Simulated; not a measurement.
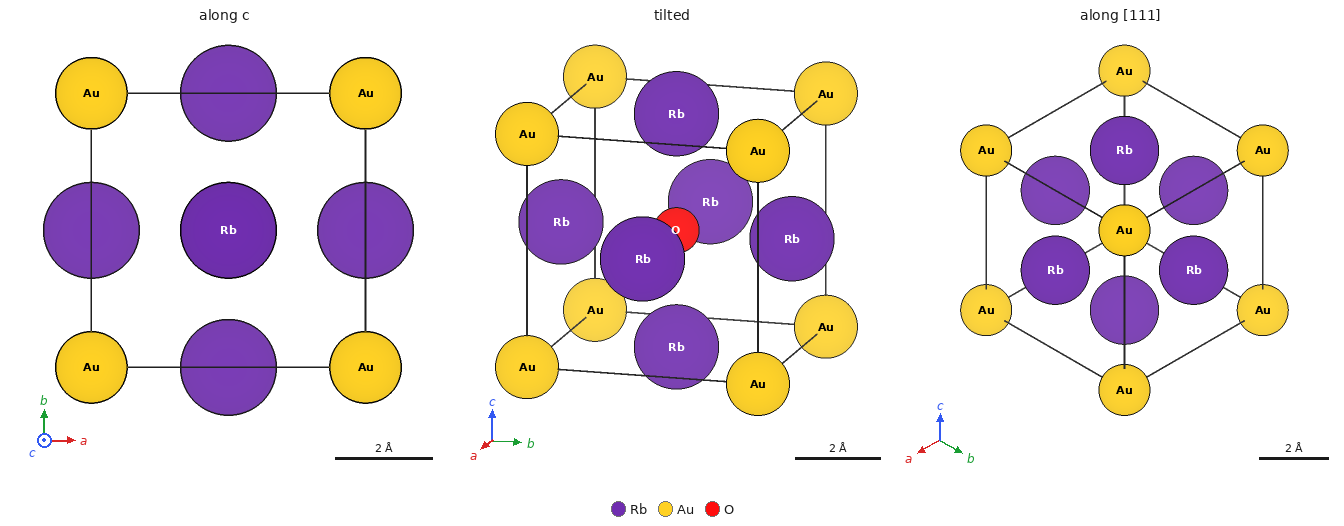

View along the c axis, slightly off an axis and along [111], drawn as a spheres-only model. The wireframe shows the conventional unit cell.

### Read off the composition.

Rb3AuO. The cell holds 3 Rb, 1 Au, 1 O, counting shared atoms by their share.

### To which lattice type does it belong?

Primitive cubic.

### Which space group does it belong to?

Pm-3m (No. 221), with Rb on 3c, Au on 1a and O on 1b.

### What is the name of this structure type?

Cubic antiperovskite.

The structure comes from a structure as deposited in the Crystallography Open Database. Earlier steps of the study may have refined or changed the cell and positions. It went into a calculation with the program.

The PBE single point behind this (5 atoms in its input) took 4.4 s of wall time on one thread (processor not recorded). The program was a development build.
